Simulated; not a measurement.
Given this structure:

```xyz
2
Lattice="3.6230 0.0000 0.0000 0.0000 3.6230 0.0000 0.0000 0.0000 3.6230" Properties=species:S:1:pos:R:3 pbc="T T T"
Dy    1.8115    1.8115    1.8115
Ag    0.0000    0.0000    0.0000
```

### Work out the structure from the coordinates.

Formula: DyAg. It takes space group Pm-3m (No. 221) on a primitive cubic lattice. Among the common structure types it is caesium chloride (CsCl, B2) type. It has 2 atoms to the cell (1 Dy, 1 Ag). Each Dy has eight Ag in a cubic arrangement at 3.14 Å. Each Ag has eight Dy in a cubic arrangement at 3.14 Å. The bonds build a three-dimensional framework.

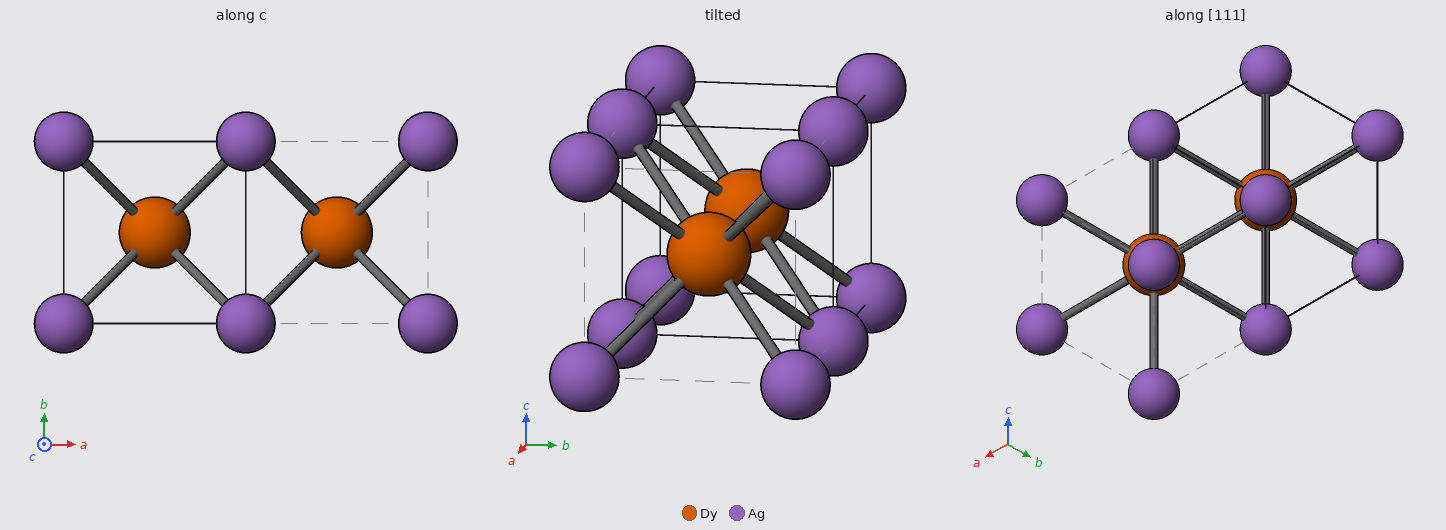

An orthographic ball-and-stick view of the structure, along the c axis, slightly off an axis and along [111]. The solid box is one conventional unit cell, and 2×1×1 cells are shown. Colours: dysprosium orange, silver purple.

Starting structure: a structure as deposited in the Crystallography Open Database. Earlier steps of the study may have refined or changed the cell and positions. It was run through an electronic-structure code as a DFT input.

At this level of theory the cell isn't at rest (stretched, at -4 GPa), so its distances can differ from those at equilibrium, the more so the softer the solid.

The run behind this (2 atoms in its input) needed 7.5 min of wall time on one thread (processor not recorded). The program was a development build.
